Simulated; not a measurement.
# Ti3SiC2: single points about a listed cell

A set of self-consistent runs on Ti3SiC2 under distortions that keep the symmetry, to map its energy surface near the listed cell.

Computed with an electronic-structure code (DFT r2SCAN, scalar-relativistic, plane waves, PAW, unless a step's input says otherwise).

### Step 1. Starting point

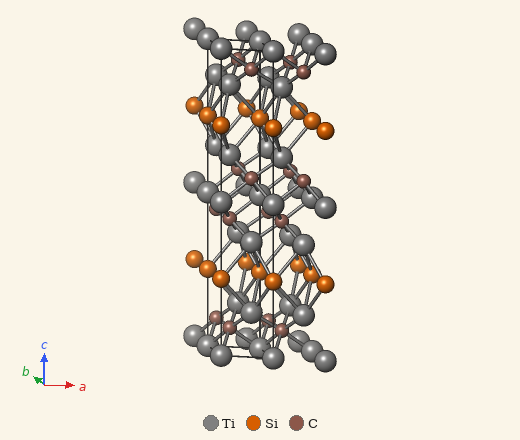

Start, viewed slightly off an axis; titanium grey, silicon orange, carbon brown. 2×2×1 cells are drawn. Atoms on the faces are drawn again on the opposite ones.

Structure file:

```xyz
12
Lattice="3.0575 0.0000 0.0000 -1.5288 2.6479 0.0000 0.0000 0.0000 17.6235" Properties=species:S:1:pos:R:3 pbc="T T T"
Ti    0.0000    0.0000    0.0000
Ti    0.0000    0.0000    8.8117
Ti    1.5288    0.8826    2.3880
Ti    0.0000    1.7652   11.1997
Ti    1.5288    0.8826    6.4238
Ti    0.0000    1.7652   15.2355
Si    0.0000    0.0000    4.4059
Si    0.0000    0.0000   13.2176
C     0.0000    1.7652    1.2724
C     1.5288    0.8826   10.0842
C     0.0000    1.7652    7.5393
C     1.5288    0.8826   16.3511
```

The structure comes from the Crystallography Open Database.

### Step 2. A distortion that keeps the symmetry

The change: strain xx, yy, zz, yz, xz, xy = -1.9, -1.9, -3.4, +0.0, +0.0, +0.0 %; atoms moved by 0.10 Å root mean square, at most 0.17 Å.

File input.yaml:

```yaml
crystal:
  lattice:
    - [2.9995298, 0.0, 0.0]
    - [-1.4997649, 2.5976690062, 0.0]
    - [0.0, 0.0, 17.02500594]
  atoms:
    - { symbol: Ti, position: [0.0, 0.0, 0.0] }
    - { symbol: Ti, position: [0.0, 0.0, 0.5] }
    - { symbol: Ti, position: [0.6666666667, 0.3333333333, 0.1256860552] }
    - { symbol: Ti, position: [0.3333333333, 0.6666666667, 0.6256860552] }
    - { symbol: Ti, position: [0.6666666667, 0.3333333333, 0.3743139448] }
    - { symbol: Ti, position: [0.3333333333, 0.6666666667, 0.8743139448] }
    - { symbol: Si, position: [0.0, 0.0, 0.25] }
    - { symbol: Si, position: [0.0, 0.0, 0.75] }
    - { symbol: C, position: [0.3333333333, 0.6666666667, 0.0727268276] }
    - { symbol: C, position: [0.6666666667, 0.3333333333, 0.5727268276] }
    - { symbol: C, position: [0.3333333333, 0.6666666667, 0.4272731724] }
    - { symbol: C, position: [0.6666666667, 0.3333333333, 0.9272731724] }
basis:
  ecutwfc: 500
kpoints:
  mp_grid: { grid: [12, 12, 2] }
hamiltonian:
  xc: r2scan
scf:
  occupations: { method: gaussian, width: 0.1 }
output:
  forces: true
  stress: true
  eigenvalues: true
```

Launch:

```bash
dft run input.yaml --threads 4 --pin off --max-ram 11264MiB --backend cpu --events-out ev --progress --plain --runs-dir out
```

The log of the run, cut to the lines that bear on the results:

```text
Warning: RAYON_NUM_THREADS=4 ignored (pool sized by the plan → 4); use --threads N
[...]
Pseudopotentials: kind: paw
Pseudopotential: Ti, paw, valence charge 12, recommended cutoff 500 eV (meta_gga), Ti.paw
Pseudopotential: Si, paw, valence charge 4, recommended cutoff 500 eV (meta_gga), Si.paw
Pseudopotential: C, paw, valence charge 4, recommended cutoff 500 eV (meta_gga), C.paw
Functional definition: r2SCAN
[...]
Crystal: 12 atoms, lattice volume = 132.655 Å³
Basis set: ecut = 500 eV, 3447 PW (Γ), exchange–correlation on 96×96×500 points (64 copies of the dense FFT grid, shifted against one another)
Bands: 60, of which v1, the nominal top of the filled ones, is band 48 counted from 1 (47 counted from 0)
Symmetry: 24 space group operations
Space group: P63/mmc (ITA 194), of the structure as read, at distance tolerance 5.1e-5 Å
k-points: 38 of 288
[...]
SCF iter   1: F=—  HF=-17319.454210 eV  |F-HF|=—  |Δ(HF+E_count)|=         —  Δρ=1.45e-2  dr2=2.97e-1  dr2_τ=9.52e-1  ethr=1.77e-3  ⟨swp⟩=5.7  Hψ=9263  notcnv=0  defer=1
[...]
SCF iter   8: F=-17319.829570 eV  HF=-17319.829570 eV  |F-HF|=3.47e-9  |Δ(HF+E_count)|=   1.75e-7  Δρ=5.60e-6  dr2=4.57e-8  dr2_τ=1.06e-9  ethr=1.04e-10  ⟨swp⟩=9.5  Hψ=10256  notcnv=0
[...]
SCF converged after 8 iterations
Free energy (F): -17319.829570 eV
[...]
E sigma→0 (E₀):  -17319.819265 eV
Entropy (-TS):   -0.020609 eV (-1.717 meV/atom)
Fermi energy:    15.232863 eV
[...]
--- Forces (eV/Å), atoms counted from 1 ---
  atom   1  Ti    -0.00000000    -0.00000000     0.00000000
  atom   2  Ti     0.00000000     0.00000000     0.00000000
  atom   3  Ti    -0.00000000     0.00000000     4.63998307
  atom   4  Ti     0.00000000    -0.00000000     4.63998307
  atom   5  Ti     0.00000000    -0.00000000    -4.63998307
  atom   6  Ti    -0.00000000     0.00000000    -4.63998307
  atom   7  Si     0.00000000    -0.00000000     0.00000000
  atom   8  Si     0.00000000     0.00000000     0.00000000
[...]
--- Stress (GPa, compression-positive) ---
       27.548987       0.000000       0.000000
        0.000000      27.548987       0.000000
        0.000000       0.000000      36.584322
  P = ⅓ Tr σ = 30.5608 GPa (305.608 kbar)
--- Band table (eV; the first three rows and the last of 38) ---
[...]
```

Wall time 5.2 s (4 threads of Intel Xeon Platinum 8559C (Emerald Rapids), shared host); peak memory 1.1 GiB.

### Step 3. Changing settings: mp_grid.grid [10, 10, 2]

Edit input.yaml of step 2 so:

```diff
@@ -21,3 +21,3 @@
 kpoints:
-  mp_grid: { grid: [12, 12, 2] }
+  mp_grid: { grid: [10, 10, 2] }
 hamiltonian:
@@ -28,3 +28,3 @@
   forces: true
+  eigenvalues: true
   stress: true
-  eigenvalues: true
```

Launch:

```bash
dft run input.yaml --threads 4 --pin off --max-ram 11264MiB --backend cpu --events-out ev --progress --plain --runs-dir out
```

The log of the run, cut to the lines that bear on the results:

```text
Warning: RAYON_NUM_THREADS=4 ignored (pool sized by the plan → 4); use --threads N
[...]
[... 5 set-up lines as earlier in the session ...]
[...]
Crystal: 12 atoms, lattice volume = 132.655 Å³
Basis set: ecut = 500 eV, 3447 PW (Γ), exchange–correlation on 96×96×500 points (64 copies of the dense FFT grid, shifted against one another)
Bands: 60, of which v1, the nominal top of the filled ones, is band 48 counted from 1 (47 counted from 0)
[... 2 set-up lines as earlier in the session ...]
k-points: 28 of 200
[...]
SCF converged after 8 iterations
Free energy (F): -17319.846451 eV
[...]
E sigma→0 (E₀):  -17319.836271 eV
Entropy (-TS):   -0.020360 eV (-1.697 meV/atom)
Fermi energy:    15.221595 eV
[...]
--- Forces (eV/Å), atoms counted from 1 ---
  atom   1  Ti    -0.00000000     0.00000000    -0.00000000
  atom   2  Ti    -0.00000000     0.00000000     0.00000000
  atom   3  Ti     0.00000000    -0.00000000     4.63047937
  atom   4  Ti     0.00000000     0.00000000     4.63047937
  atom   5  Ti     0.00000000     0.00000000    -4.63047937
  atom   6  Ti     0.00000000     0.00000000    -4.63047937
  atom   7  Si     0.00000000     0.00000000     0.00000000
  atom   8  Si    -0.00000000    -0.00000000     0.00000000
[...]
--- Stress (GPa, compression-positive) ---
       27.459737       0.000000       0.000000
        0.000000      27.459737       0.000000
        0.000000       0.000000      36.810237
  P = ⅓ Tr σ = 30.5766 GPa (305.766 kbar)
--- Band table (eV; the first three rows and the last of 28) ---
[...]
```

It took 4 s on 4 threads of Intel Xeon Platinum 8559C (Emerald Rapids), shared host; peak memory 1 GiB.

| run | ending | energy change | pressure (GPa) | gap (eV) | force (eV/Å) | cycles | time |
| --- | --- | --- | --- | --- | --- | --- | --- |
| step 2 | converged | 0 | 30.6 | 0.00 | 4.64 | 8 | 5.2 s |
| variant | converged | -1.4 meV/atom | 30.6 | 0.00 | 4.63 | 8 | 4 s |

Changing the k-point mesh moves the energy by -1.4 meV/atom. Sampling errors have no fixed sign.

### Step 4. A distortion that keeps the symmetry

The change: strain xx, yy, zz, yz, xz, xy = -2.0, -2.0, +4.0, +0.0, +0.0, +0.0 %; atoms moved by 0.15 Å root mean square, at most 0.20 Å.

File input.yaml:

```yaml
crystal:
  lattice:
    - [2.995279875, 0.0, 0.0]
    - [-1.4976399375, 2.5939884632, 0.0]
    - [0.0, 0.0, 18.322271775]
  atoms:
    - { symbol: Ti, position: [0.0, 0.0, 0.0] }
    - { symbol: Ti, position: [0.0, 0.0, 0.5] }
    - { symbol: Ti, position: [0.6666666667, 0.3333333333, 0.1261017031] }
    - { symbol: Ti, position: [0.3333333333, 0.6666666667, 0.6261017031] }
    - { symbol: Ti, position: [0.6666666667, 0.3333333333, 0.3738982969] }
    - { symbol: Ti, position: [0.3333333333, 0.6666666667, 0.8738982969] }
    - { symbol: Si, position: [0.0, 0.0, 0.25] }
    - { symbol: Si, position: [0.0, 0.0, 0.75] }
    - { symbol: C, position: [0.3333333333, 0.6666666667, 0.0608420997] }
    - { symbol: C, position: [0.6666666667, 0.3333333333, 0.5608420997] }
    - { symbol: C, position: [0.3333333333, 0.6666666667, 0.4391579003] }
    - { symbol: C, position: [0.6666666667, 0.3333333333, 0.9391579003] }
basis:
  ecutwfc: 500
kpoints:
  mp_grid: { grid: [12, 12, 2] }
hamiltonian:
  xc: r2scan
scf:
  occupations: { method: gaussian, width: 0.1 }
output:
  forces: true
  stress: true
  eigenvalues: true
```

Launch:

```bash
dft run input.yaml --threads 4 --pin off --max-ram 11264MiB --backend cpu --events-out ev --progress --plain --runs-dir out
```

The log of the run, cut to the lines that bear on the results:

```text
Warning: RAYON_NUM_THREADS=4 ignored (pool sized by the plan → 4); use --threads N
[...]
[... 5 set-up lines as earlier in the session ...]
[...]
Crystal: 12 atoms, lattice volume = 142.359 Å³
Basis set: ecut = 500 eV, 3667 PW (Γ), exchange–correlation on 96×96×540 points (64 copies of the dense FFT grid, shifted against one another)
Bands: 60, of which v1, the nominal top of the filled ones, is band 48 counted from 1 (47 counted from 0)
[... 1 set-up line as earlier in the session ...]
Space group: P63/mmc (ITA 194), of the structure as read, at distance tolerance 5.2e-5 Å
k-points: 38 of 288
[...]
SCF converged after 9 iterations
Free energy (F): -17320.475879 eV
[...]
E sigma→0 (E₀):  -17320.463678 eV
Entropy (-TS):   -0.024401 eV (-2.033 meV/atom)
Fermi energy:    14.006700 eV
[...]
--- Forces (eV/Å), atoms counted from 1 ---
  atom   1  Ti     0.00000000    -0.00000000     0.00000000
  atom   2  Ti     0.00000000    -0.00000000     0.00000000
  atom   3  Ti    -0.00000000     0.00000000     0.93215981
  atom   4  Ti    -0.00000000    -0.00000000     0.93215981
  atom   5  Ti     0.00000000     0.00000000    -0.93215981
  atom   6  Ti     0.00000000    -0.00000000    -0.93215981
  atom   7  Si     0.00000000    -0.00000000     0.00000000
  atom   8  Si     0.00000000     0.00000000     0.00000000
[...]
--- Stress (GPa, compression-positive) ---
       12.706320       0.000000       0.000000
       -0.000000      12.706320       0.000000
        0.000000       0.000000       2.623646
  P = ⅓ Tr σ = 9.3454 GPa (93.454 kbar)
--- Band table (eV; the first three rows and the last of 38) ---
[...]
```

It took 5.8 s on 4 threads of Intel Xeon Platinum 8559C (Emerald Rapids), shared host; peak memory 1.1 GiB.

### Step 5. A further run, with the input changed

Edit input.yaml of step 4 so:

```diff
@@ -2,5 +2,5 @@
   lattice:
-    - [2.995279875, 0.0, 0.0]
-    - [-1.4976399375, 2.5939884632, 0.0]
-    - [0.0, 0.0, 18.322271775]
+    - [2.3962239, 0.0, 0.0]
+    - [-1.19811195, 2.07519077, 0.0]
+    - [0.0, 0.0, 14.65781742]
   atoms:
@@ -26,5 +26,6 @@
   occupations: { method: gaussian, width: 0.1 }
+  max_iter: 60
 output:
   forces: true
+  eigenvalues: true
   stress: true
-  eigenvalues: true
```

Launch:

```bash
dft run input.yaml --threads 4 --pin off --max-ram 11264MiB --backend cpu --events-out ev --progress --plain --runs-dir out
```

The log of the run, cut to the lines that bear on the results:

```text
Warning: RAYON_NUM_THREADS=4 ignored (pool sized by the plan → 4); use --threads N
[...]
[... 5 set-up lines as earlier in the session ...]
[...]
Crystal: 12 atoms, lattice volume = 72.888 Å³
Basis set: ecut = 500 eV, 1907 PW (Γ), exchange–correlation on 72×72×432 points (64 copies of the dense FFT grid, shifted against one another)
Bands: 60, of which v1, the nominal top of the filled ones, is band 48 counted from 1 (47 counted from 0)
[... 1 set-up line as earlier in the session ...]
Space group: P63/mmc (ITA 194), of the structure as read, at distance tolerance 4.2e-5 Å
k-points: 38 of 288
[...]
SCF converged after 9 iterations
Free energy (F): -17246.839255 eV
[...]
E sigma→0 (E₀):  -17246.835501 eV
Entropy (-TS):   -0.007507 eV (-0.626 meV/atom)
Fermi energy:    27.662782 eV
[...]
--- Forces (eV/Å), atoms counted from 1 ---
  atom   1  Ti     0.00000000    -0.00000000     0.00000000
  atom   2  Ti    -0.00000000     0.00000000     0.00000000
  atom   3  Ti     0.00000000    -0.00000000    17.11603815
  atom   4  Ti     0.00000000     0.00000000    17.11603815
  atom   5  Ti     0.00000000    -0.00000000   -17.11603815
  atom   6  Ti     0.00000000     0.00000000   -17.11603815
  atom   7  Si    -0.00000000    -0.00000000     0.00000000
  atom   8  Si     0.00000000     0.00000000     0.00000000
[...]
--- Stress (GPa, compression-positive) ---
      546.929637       0.000000       0.000000
        0.000000     546.929637       0.000000
        0.000000       0.000000     553.680676
  P = ⅓ Tr σ = 549.1800 GPa (5491.800 kbar)
--- Band table (eV; the first three rows and the last of 38) ---
[...]
```

Wall time 4.5 s (4 threads of Intel Xeon Platinum 8559C (Emerald Rapids), shared host); peak memory 0.75 GiB.

### Step 6. Checking the result

This run ends as converged. It gives a pressure of 549 GPa and a largest force of 17.1 eV/Å, far from the sound run.

The structure was scaled down until the atoms press into each other. The shortest distance in the input is 1.65 Å, between atoms 1 (Ti) and 9 (C).

The cure: use the intended lattice or bond lengths.

| run | ending | energy change | pressure (GPa) | gap (eV) | force (eV/Å) | cycles | time |
| --- | --- | --- | --- | --- | --- | --- | --- |
| step 4 | converged | 0 | 9.3 | 0.00 | 3.22 | 9 | 5.8 s |
| altered | converged | +6.14 eV/atom | 549.2 | 0.00 | 17.12 | 9 | 4.5 s |

Changing the structure moves the energy by +6.14 eV/atom, and the pressure goes from 9.3 to 549.2 GPa and the largest force goes from 3.22 to 17.12 eV/Å. Cost: the same number of cycles.

### Step 7. Summary of results

| step | case | energy (meV/atom) | pressure (GPa) | largest force (eV/Å) | gap on the mesh (eV) |
| --- | --- | --- | --- | --- | --- |
|  | listed cell, run earlier | 0 | 1.7 | 0.15 | 0.00 |
| 2 | a distortion that keeps the symmetry | +201.8 | 30.6 | 4.64 | 0.00 |
| 4 | a distortion that keeps the symmetry | +148.1 | 9.3 | 3.22 | 0.00 |

Energies are counted from the listed cell, with the smearing taken to zero. A gap of 0.00 means a metal on the mesh.

The listed cell carries 1.7 GPa and forces up to 0.15 eV/Å at this level, so it is not this functional's equilibrium. Every comparable distortion costs energy. The costliest is step 2, at 202 meV/atom. Among the distorted cells of the listed formula and level the largest force, 4.64 eV/Å, acts on Ti4 in step 2. The distorted cells of the listed formula and level are metallic on the mesh.
